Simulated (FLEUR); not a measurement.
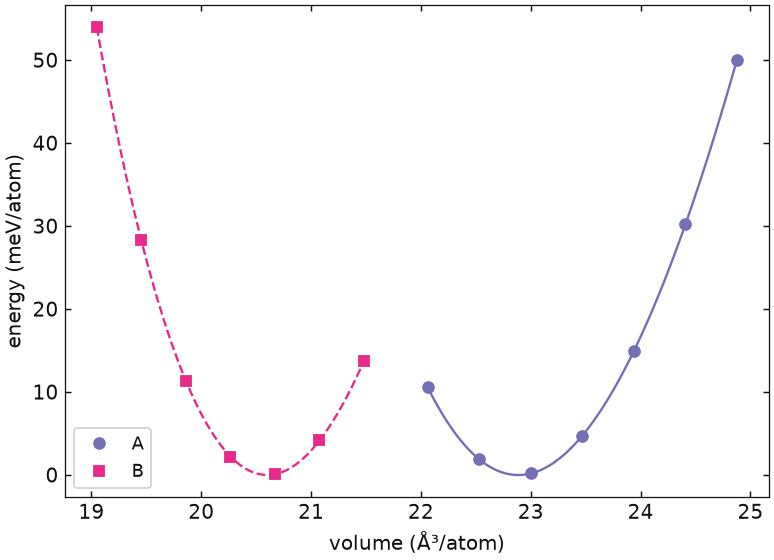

The figure compares two calculations of the energy against volume, each curve from its own zero. The first is for PtSe₂, space group P-3m1 (No. 164).

The cell holds 3 atoms.

Calculation (FLEUR MaX-R8.1 (later development tree)): all-electron LAPW DFT, no spin polarisation; energies at scaled volumes of the given cell, shape and fractions fixed, counted from the fit's minimum, third-order Birch-Murnaghan fit. Level: PBEsol.

```
         setting                         value
          k mesh                         8×8×5
     occupations                   Fermi–Dirac
  smearing width                       0.05 eV
      potentials                  all electron
program settings  basis FLAPW, kmax 5.3 1/bohr
```

In the second, Pt is replaced by Ta on all its sites, which gives TaSe₂ in the same structure. The second calculation uses k mesh 9×9×4.

**Which of A and B is the second calculation, and what did the change do?**

A. The equilibrium volume rises from 20.60 to 22.89 Å³/atom (+11 %) and the bulk modulus falls from 127 to 107 GPa (−16 %).

For PtSe₂, limits of the calculation: spin-orbit coupling left out, heavy elements; the atomic fractions, and in a volume scan the shape, are frozen while scaling, which makes layered, chain and framework solids too stiff.

For TaSe₂, limits of the calculation: the atomic fractions, and in a volume scan the shape, are frozen while scaling, which makes layered, chain and framework solids too stiff.

V0 and the bulk modulus come from third-order Birch–Murnaghan fits.
